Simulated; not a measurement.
## Geometry relaxation of C7O (part 2 of 3)

The same run, continued: C7O (slab, 8 atoms in the cell); DFT PBE+D3(BJ), scalar-relativistic, plane waves, PAW, no spin polarisation; cutoff 420 eV, 12×12×1 k-mesh, Gaussian smearing of 0.05 eV. The structure derives from an entry of the Crystallography Open Database. The input holds or restrains some coordinates. It belongs to a series of runs on one base structure; here: CO put at a hollow C-C site.

Geometry of the input (Å; fractional positions):
```
2.4656  0.0000  0.0000
-1.2328  2.1342  0.0000
0.0000  0.0000  26.9343
C  0.6667  0.3334  0.3156
C  0.3333  0.6666  0.3156
C  0.1667  0.3334  0.4415
C  0.8333  0.6666  0.4415
C  0.6667  0.3334  0.5675
C  0.3333  0.6666  0.5675
C  1.0000  1.0000  0.5927
O  1.0000  1.0000  0.6354
```

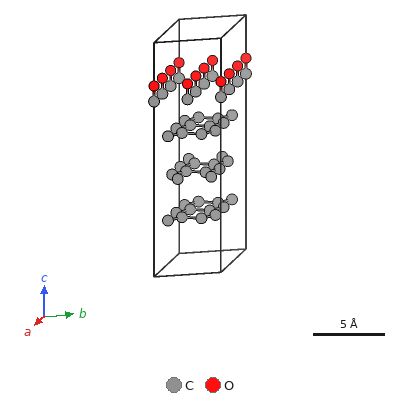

Figure 1. The geometry at step 10 of the log (ball-and-stick view of the 3 × 2 repeat of the cell, with the vacuum cut short, seen slightly off an axis).

## Log, continued
```
SCF iter   1: F=—  HF=-2312.317958 eV  |F-HF|=—  |Δ(HF+E_count)|=         —  Δρ=2.23e-2  dr2=8.70e-1  ethr=2.53e-3  p=-0.102 e·Å  D=-1.31e-1 V/Å  ΔV_dip=3.52 eV  dr2_dipole=8.88e-2  V_vac-E_F(+/−)=7.39/3.87 eV  ⟨swp⟩=1.0  Hψ=6270  notcnv=0  defer=47
efield: sawtooth ramp at fractional position 0.9555 (handed on by an earlier solve), width 0.0400; the density the first Hamiltonian is built on has a dipole p = -0.102 e·Å; the dipole correction subtracts the counter field D = -1.31e-1 V/Å, which shifts the + side's vacuum level by +3.52 eV against the − side's; the planar-averaged density in the ramp window peaks in size at 2.8e-6 e/Å³
preconditioner: auto → LDOS  [insulator: Δε(μ)=0.093 eV  Ē_g=16.020 eV  σ=0.050 eV  W_gap=0.81  n_scr=18 (ndim 8)  ℏωp=18.2 eV  f_vac=0.564  D(μ)=0.83/eV (n_scr^D=8)  ε∞_Penn≈2.3  β→1.0]
SCF iter   2: F=—  HF=-2313.967076 eV  |F-HF|=—  |Δ(HF+E_count)|=    1.65e0  Δρ=4.83e-2  dr2=9.07e1  ethr=2.53e-3  p=0.040 e·Å  D=5.16e-2 V/Å  ΔV_dip=-1.39 eV  dr2_dipole=4.03e1  V_vac-E_F(+/−)=6.74/8.13 eV  ⟨swp⟩=5.7  Hψ=3297  notcnv=0  defer=94  recentre
SCF iter   3: F=—  HF=-2312.262817 eV  |F-HF|=—  |Δ(HF+E_count)|=    1.70e0  Δρ=1.76e-2  dr2=6.20e-1  ethr=2.53e-3  p=-0.132 e·Å  D=-1.68e-1 V/Å  ΔV_dip=4.53 eV  dr2_dipole=1.39e-1  V_vac-E_F(+/−)=7.49/2.96 eV  ⟨swp⟩=3.4  Hψ=2337  notcnv=0  defer=128
SCF iter   4: F=—  HF=-2312.218831 eV  |F-HF|=—  |Δ(HF+E_count)|=   4.40e-2  Δρ=1.37e-2  dr2=1.39e0  ethr=1.82e-3  p=-0.139 e·Å  D=-1.77e-1 V/Å  ΔV_dip=4.78 eV  dr2_dipole=6.05e-1  V_vac-E_F(+/−)=7.68/2.90 eV  ⟨swp⟩=2.1  Hψ=1512  notcnv=0  defer=106  recentre
SCF iter   5: F=—  HF=-2312.208403 eV  |F-HF|=—  |Δ(HF+E_count)|=   1.04e-2  Δρ=1.33e-2  dr2=3.74e-1  ethr=1.82e-3  p=-0.129 e·Å  D=-1.65e-1 V/Å  ΔV_dip=4.44 eV  dr2_dipole=1.00e-1  V_vac-E_F(+/−)=7.53/3.10 eV  ⟨swp⟩=1.1  Hψ=1292  notcnv=0  defer=103
SCF iter   6: F=—  HF=-2312.149692 eV  |F-HF|=—  |Δ(HF+E_count)|=   5.87e-2  Δρ=4.19e-3  dr2=2.81e-1  ethr=1.10e-3  p=-0.077 e·Å  D=-9.79e-2 V/Å  ΔV_dip=2.64 eV  dr2_dipole=1.20e-1  V_vac-E_F(+/−)=7.49/4.85 eV  ⟨swp⟩=3.4  Hψ=2108  notcnv=0  defer=105
SCF iter   7: F=—  HF=-2312.560020 eV  |F-HF|=—  |Δ(HF+E_count)|=   4.10e-1  Δρ=1.65e-2  dr2=1.02e1  ethr=8.27e-4  p=-0.007 e·Å  D=-8.39e-3 V/Å  ΔV_dip=0.23 eV  dr2_dipole=4.81e0  V_vac-E_F(+/−)=7.07/6.84 eV  ⟨swp⟩=3.1  Hψ=1702  notcnv=0  defer=119  recentre
SCF iter   8: F=—  HF=-2312.144804 eV  |F-HF|=—  |Δ(HF+E_count)|=   4.15e-1  Δρ=2.56e-3  dr2=7.60e-2  ethr=8.27e-4  p=-0.077 e·Å  D=-9.84e-2 V/Å  ΔV_dip=2.65 eV  dr2_dipole=3.84e-2  V_vac-E_F(+/−)=7.53/4.88 eV  ⟨swp⟩=2.5  Hψ=1613  notcnv=1  defer=108
SCF iter   9: F=—  HF=-2312.145111 eV  |F-HF|=—  |Δ(HF+E_count)|=   3.06e-4  Δρ=2.14e-3  dr2=1.28e-1  ethr=2.24e-4  p=-0.078 e·Å  D=-9.95e-2 V/Å  ΔV_dip=2.68 eV  dr2_dipole=6.18e-2  V_vac-E_F(+/−)=7.53/4.84 eV  ⟨swp⟩=1.6  Hψ=1502  notcnv=0  defer=121
SCF iter  10: F=—  HF=-2312.139024 eV  |F-HF|=—  |Δ(HF+E_count)|=   6.09e-3  Δρ=1.44e-3  dr2=3.80e-2  ethr=2.24e-4  p=-0.084 e·Å  D=-1.08e-1 V/Å  ΔV_dip=2.90 eV  dr2_dipole=1.70e-2  V_vac-E_F(+/−)=7.57/4.67 eV  ⟨swp⟩=1.7  Hψ=1048  notcnv=0  defer=121
SCF iter  11: F=—  HF=-2312.134797 eV  |F-HF|=—  |Δ(HF+E_count)|=   4.23e-3  Δρ=9.40e-4  dr2=2.29e-2  ethr=1.12e-4  p=-0.089 e·Å  D=-1.14e-1 V/Å  ΔV_dip=3.08 eV  dr2_dipole=1.11e-2  V_vac-E_F(+/−)=7.58/4.51 eV  ⟨swp⟩=1.6  Hψ=1587  notcnv=0  defer=119
SCF iter  12: F=—  HF=-2312.132081 eV  |F-HF|=—  |Δ(HF+E_count)|=   2.72e-3  Δρ=5.53e-4  dr2=7.39e-3  ethr=6.74e-5  p=-0.097 e·Å  D=-1.24e-1 V/Å  ΔV_dip=3.33 eV  dr2_dipole=2.29e-3  V_vac-E_F(+/−)=7.61/4.28 eV  ⟨swp⟩=2.0  Hψ=1104  notcnv=0  defer=119
SCF iter  13: F=—  HF=-2312.131420 eV  |F-HF|=—  |Δ(HF+E_count)|=   6.61e-4  Δρ=3.12e-4  dr2=1.72e-3  ethr=2.17e-5  p=-0.098 e·Å  D=-1.25e-1 V/Å  ΔV_dip=3.37 eV  dr2_dipole=3.93e-4  V_vac-E_F(+/−)=7.61/4.23 eV  ⟨swp⟩=1.6  Hψ=1431  notcnv=0  defer=119
SCF iter  14: F=—  HF=-2312.131502 eV  |F-HF|=—  |Δ(HF+E_count)|=   8.18e-5  Δρ=4.63e-4  dr2=6.53e-3  ethr=5.07e-6  p=-0.100 e·Å  D=-1.28e-1 V/Å  ΔV_dip=3.45 eV  dr2_dipole=2.74e-3  V_vac-E_F(+/−)=7.64/4.18 eV  ⟨swp⟩=1.8  Hψ=1166  notcnv=0  defer=119  recentre
SCF iter  15: F=—  HF=-2312.131452 eV  |F-HF|=—  |Δ(HF+E_count)|=   4.94e-5  Δρ=3.84e-4  dr2=5.01e-3  ethr=5.07e-6  p=-0.097 e·Å  D=-1.24e-1 V/Å  ΔV_dip=3.34 eV  dr2_dipole=2.23e-3  V_vac-E_F(+/−)=7.62/4.28 eV  ⟨swp⟩=1.9  Hψ=1088  notcnv=0  defer=117
SCF iter  16: F=—  HF=-2312.131260 eV  |F-HF|=—  |Δ(HF+E_count)|=   1.92e-4  Δρ=1.40e-4  dr2=6.64e-4  ethr=5.07e-6  p=-0.098 e·Å  D=-1.26e-1 V/Å  ΔV_dip=3.38 eV  dr2_dipole=2.75e-4  V_vac-E_F(+/−)=7.63/4.24 eV  ⟨swp⟩=1.1  Hψ=978  notcnv=0  defer=117
SCF iter  17: F=-2312.131225 eV  HF=-2312.131237 eV  |F-HF|=1.13e-5  |Δ(HF+E_count)|=   2.32e-5  Δρ=2.26e-5  dr2=8.94e-6  ethr=2.94e-7  p=-0.099 e·Å  D=-1.26e-1 V/Å  ΔV_dip=3.39 eV  dr2_dipole=2.97e-6  V_vac-E_F(+/−)=7.63/4.23 eV  ⟨swp⟩=26.0  Hψ=12519  notcnv=0
SCF 2 converged in 17 iterations: F = -2312.131225 eV  dr2 = 8.94e-6
  greatest PAW one-centre occupation: 0.890 electrons in one spin orbital (limit 2), on the O atom at site 7 (counted from 0), in its partial waves of l = 0
relax step   2: F+E_penalty+E_count = -2312.13122541 eV  Δ(F+E_penalty+E_count) = -1.965e0 eV  max|allowed force component| = 1.090e1 eV/Å  Δτ_max = 0.1291 Å  (17 SCF iters, dr2 threshold 1.00e-4 eV, accepted)
[... from here on the SCF iterations and repeated set-up lines of each step are left out, up to the last step ...]
SCF 3 converged in 11 iterations: F = -2315.691025 eV  dr2 = 1.66e-5
relax step   3: F+E_penalty+E_count = -2315.69102458 eV  Δ(F+E_penalty+E_count) = -3.560e0 eV  max|allowed force component| = 1.268e1 eV/Å  Δτ_max = 0.1961 Å  (11 SCF iters, dr2 threshold 1.00e-4 eV, accepted)
SCF 4 converged in 10 iterations: F = -2317.669471 eV  dr2 = 7.30e-6
relax step   4: F+E_penalty+E_count = -2317.66947072 eV  Δ(F+E_penalty+E_count) = -1.978e0 eV  max|allowed force component| = 1.290e1 eV/Å  Δτ_max = 0.1951 Å  (10 SCF iters, dr2 threshold 1.00e-4 eV, accepted)
SCF 5 converged in 10 iterations: F = -2319.607826 eV  dr2 = 2.68e-5
relax step   5: F+E_penalty+E_count = -2319.60782639 eV  Δ(F+E_penalty+E_count) = -1.938e0 eV  max|allowed force component| = 1.146e1 eV/Å  Δτ_max = 0.1944 Å  (10 SCF iters, dr2 threshold 1.00e-4 eV, accepted)
SCF 6 converged in 8 iterations: F = -2320.910617 eV  dr2 = 1.07e-5
relax step   6: F+E_penalty+E_count = -2320.91061713 eV  Δ(F+E_penalty+E_count) = -1.303e0 eV  max|allowed force component| = 3.505e0 eV/Å  Δτ_max = 0.1946 Å  (8 SCF iters, dr2 threshold 1.00e-4 eV, accepted)
SCF 7 converged in 7 iterations: F = -2321.445675 eV  dr2 = 1.83e-5
relax step   7: F+E_penalty+E_count = -2321.44567474 eV  Δ(F+E_penalty+E_count) = -5.351e-1 eV  max|allowed force component| = 1.301e0 eV/Å  Δτ_max = 0.1942 Å  (7 SCF iters, dr2 threshold 1.00e-4 eV, accepted)
SCF 8 converged in 7 iterations: F = -2321.692330 eV  dr2 = 7.62e-5
relax step   8: F+E_penalty+E_count = -2321.69232990 eV  Δ(F+E_penalty+E_count) = -2.467e-1 eV  max|allowed force component| = 1.845e0 eV/Å  Δτ_max = 0.1977 Å  (7 SCF iters, dr2 threshold 1.00e-4 eV, accepted)
SCF 9 converged in 6 iterations: F = -2321.807829 eV  dr2 = 7.10e-5
relax step   9: F+E_penalty+E_count = -2321.80782882 eV  Δ(F+E_penalty+E_count) = -1.155e-1 eV  max|allowed force component| = 2.586e-1 eV/Å  Δτ_max = 0.1944 Å  (6 SCF iters, dr2 threshold 1.00e-4 eV, accepted)
SCF 10 converged in 10 iterations: F = -2321.862630 eV  dr2 = 5.36e-9
relax step  10: F+E_penalty+E_count = -2321.86263030 eV  Δ(F+E_penalty+E_count) = -5.480e-2 eV  max|allowed force component| = 2.208e-1 eV/Å  Δτ_max = 0.2000 Å  (10 SCF iters, dr2 threshold 4.18e-6 eV, accepted)
SCF 11 converged in 13 iterations: F = -2321.898997 eV  dr2 = 1.14e-9
relax step  11: F+E_penalty+E_count = -2321.89899699 eV  Δ(F+E_penalty+E_count) = -3.637e-2 eV  max|allowed force component| = 1.943e-1 eV/Å  Δτ_max = 0.1903 Å  (13 SCF iters, dr2 threshold 3.05e-6 eV, accepted)
SCF 12 converged in 8 iterations: F = -2321.924874 eV  dr2 = 3.19e-6
relax step  12: F+E_penalty+E_count = -2321.92487371 eV  Δ(F+E_penalty+E_count) = -2.588e-2 eV  max|allowed force component| = 2.688e-1 eV/Å  Δτ_max = 0.1922 Å  (8 SCF iters, dr2 threshold 2.75e-5 eV, accepted)
SCF 13 converged in 8 iterations: F = -2321.943299 eV  dr2 = 1.36e-5
relax step  13: F+E_penalty+E_count = -2321.94329925 eV  Δ(F+E_penalty+E_count) = -1.843e-2 eV  max|allowed force component| = 2.338e-1 eV/Å  Δτ_max = 0.1947 Å  (8 SCF iters, dr2 threshold 5.60e-5 eV, accepted)
SCF 14 converged in 8 iterations: F = -2321.954247 eV  dr2 = 2.52e-5
relax step  14: F+E_penalty+E_count = -2321.95424660 eV  Δ(F+E_penalty+E_count) = -1.095e-2 eV  max|allowed force component| = 1.876e-1 eV/Å  Δτ_max = 0.1948 Å  (8 SCF iters, dr2 threshold 4.13e-5 eV, accepted)
SCF 15 converged in 7 iterations: F = -2321.959199 eV  dr2 = 8.63e-6
relax step  15: F+E_penalty+E_count = -2321.95919863 eV  Δ(F+E_penalty+E_count) = -4.952e-3 eV  max|allowed force component| = 2.313e-2 eV/Å  Δτ_max = 0.1948 Å  (7 SCF iters, dr2 threshold 2.27e-5 eV, accepted)
SCF 16 converged in 6 iterations: F = -2321.959204 eV  dr2 = 7.87e-9
relax step  16: F+E_penalty+E_count = -2321.95920383 eV  Δ(F+E_penalty+E_count) = -5.205e-6 eV  max|allowed force component| = 2.310e-2 eV/Å  Δτ_max = 0.0000 Å  (6 SCF iters, accepted)
SCF 17 converged in 11 iterations: F = -2321.959283 eV  dr2 = 4.44e-11
relax step  17: F+E_penalty+E_count = -2321.95928346 eV  Δ(F+E_penalty+E_count) = -7.963e-5 eV  max|allowed force component| = 1.218e-1 eV/Å  Δτ_max = 0.1110 Å  (11 SCF iters, accepted)
SCF 18 converged in 6 iterations: F = -2321.959758 eV  dr2 = 5.09e-6
relax step  18: F+E_penalty+E_count = -2321.95975761 eV  Δ(F+E_penalty+E_count) = -4.741e-4 eV  max|allowed force component| = 5.990e-2 eV/Å  Δτ_max = 0.0407 Å  (6 SCF iters, dr2 threshold 1.48e-5 eV, accepted)
SCF iter   1: F=—  HF=-2321.961864 eV  |F-HF|=—  |Δ(HF+E_count)|=         —  Δρ=3.57e-3  dr2=8.21e-3  ethr=3.11e-4  p=-0.044 e·Å  D=-5.56e-2 V/Å  ΔV_dip=1.50 eV  dr2_dipole=9.72e-6  V_vac-E_F(+/−)=5.80/4.30 eV  ⟨swp⟩=2.5  Hψ=2779  notcnv=0  defer=119
efield: sawtooth ramp at fractional position 0.9555 (handed on by an earlier solve), width 0.0400; the density the first Hamiltonian is built on has a dipole p = -0.044 e·Å; the dipole correction subtracts the counter field D = -5.56e-2 V/Å, which shifts the + side's vacuum level by +1.50 eV against the − side's; the planar-averaged density in the ramp window peaks in size at 4.6e-6 e/Å³
preconditioner: auto → LDOS  [insulator: Δε(μ)=0.143 eV  Ē_g=14.897 eV  σ=0.050 eV  W_gap=0.65  n_scr=18 (ndim 8)  ℏωp=18.2 eV  f_vac=0.474  D(μ)=0.46/eV (n_scr^D=6)  ε∞_Penn≈2.5  β→1.0]
SCF iter   2: F=—  HF=-2321.962919 eV  |F-HF|=—  |Δ(HF+E_count)|=   1.06e-3  Δρ=1.67e-3  dr2=1.41e-2  ethr=2.42e-5  p=-0.045 e·Å  D=-5.69e-2 V/Å  ΔV_dip=1.53 eV  dr2_dipole=6.78e-4  V_vac-E_F(+/−)=5.79/4.26 eV  ⟨swp⟩=2.3  Hψ=2355  notcnv=0  defer=119
SCF iter   3: F=—  HF=-2321.960916 eV  |F-HF|=—  |Δ(HF+E_count)|=   2.00e-3  Δρ=6.26e-4  dr2=7.12e-3  ethr=2.42e-5  p=-0.042 e·Å  D=-5.33e-2 V/Å  ΔV_dip=1.44 eV  dr2_dipole=1.31e-3  V_vac-E_F(+/−)=5.80/4.36 eV  ⟨swp⟩=2.3  Hψ=1719  notcnv=0  defer=119
SCF iter   4: F=—  HF=-2321.960049 eV  |F-HF|=—  |Δ(HF+E_count)|=   8.66e-4  Δρ=2.37e-4  dr2=3.54e-4  ethr=2.10e-5  p=-0.044 e·Å  D=-5.65e-2 V/Å  ΔV_dip=1.52 eV  dr2_dipole=4.96e-6  V_vac-E_F(+/−)=5.80/4.28 eV  ⟨swp⟩=1.6  Hψ=1031  notcnv=0  defer=119
SCF iter   5: F=—  HF=-2321.959957 eV  |F-HF|=—  |Δ(HF+E_count)|=   9.20e-5  Δρ=6.16e-5  dr2=1.05e-5  ethr=1.04e-6  p=-0.044 e·Å  D=-5.57e-2 V/Å  ΔV_dip=1.50 eV  dr2_dipole=7.16e-11  V_vac-E_F(+/−)=5.80/4.30 eV  ⟨swp⟩=2.0  Hψ=1349  notcnv=0  defer=119
SCF iter   6: F=—  HF=-2321.959968 eV  |F-HF|=—  |Δ(HF+E_count)|=   1.11e-5  Δρ=1.83e-5  dr2=1.46e-6  ethr=3.07e-8  p=-0.044 e·Å  D=-5.59e-2 V/Å  ΔV_dip=1.51 eV  dr2_dipole=6.66e-7  V_vac-E_F(+/−)=5.81/4.30 eV  ⟨swp⟩=2.0  Hψ=1493  notcnv=0  defer=119
SCF iter   7: F=—  HF=-2321.959969 eV  |F-HF|=—  |Δ(HF+E_count)|=   3.69e-7  Δρ=5.73e-6  dr2=1.93e-7  ethr=4.28e-9  p=-0.044 e·Å  D=-5.59e-2 V/Å  ΔV_dip=1.51 eV  dr2_dipole=6.61e-8  V_vac-E_F(+/−)=5.81/4.30 eV  ⟨swp⟩=2.3  Hψ=1476  notcnv=0  defer=119
iter 8 did not close the SCF: its close was put off until two iterations running show no level that it waits for move by more than its bar (scf_convergence_deferred on its scf_iter line)
SCF iter   8: F=-2321.959969 eV  HF=-2321.959969 eV  |F-HF|=1.63e-8  |Δ(HF+E_count)|=   6.52e-8  Δρ=1.67e-6  dr2=4.85e-9  ethr=2.94e-10  p=-0.044 e·Å  D=-5.59e-2 V/Å  ΔV_dip=1.50 eV  dr2_dipole=2.96e-10  V_vac-E_F(+/−)=5.81/4.30 eV  ⟨swp⟩=16.8  Hψ=8453  notcnv=0
iter 9 did not close the SCF: its close was put off until two iterations running show no level that it waits for move by more than its bar (scf_convergence_deferred on its scf_iter line)
SCF iter   9: F=-2321.959969 eV  HF=-2321.959969 eV  |F-HF|=1.72e-9  |Δ(HF+E_count)|=   1.66e-8  Δρ=6.38e-7  dr2=6.78e-10  ethr=1.43e-11  p=-0.044 e·Å  D=-5.59e-2 V/Å  ΔV_dip=1.50 eV  dr2_dipole=1.95e-11  V_vac-E_F(+/−)=5.81/4.30 eV  ⟨swp⟩=8.2  Hψ=6519  notcnv=0
SCF iter  10: F=-2321.959969 eV  HF=-2321.959969 eV  |F-HF|=2.48e-10  |Δ(HF+E_count)|=   1.81e-9  Δρ=2.02e-7  dr2=5.94e-11  ethr=1.99e-12  p=-0.044 e·Å  D=-5.59e-2 V/Å  ΔV_dip=1.50 eV  dr2_dipole=3.00e-12  V_vac-E_F(+/−)=5.81/4.30 eV  ⟨swp⟩=6.3  Hψ=5963  notcnv=0
SCF 19 converged in 10 iterations: F = -2321.959969 eV  dr2 = 5.94e-11
```

Run time: the PBE+D3(BJ) relaxation behind this (8 atoms in its input) took 5.2 min (wall time) on one thread of Intel Xeon Platinum 8488C (Sapphire Rapids), with a peak memory of 0.49 GiB. Launch command: `dft run input.yaml --threads 1 --pin off --max-ram 2560MiB --backend cpu --events-out ev --progress --plain --runs-dir out`. The host was shared, and the program was a development build.
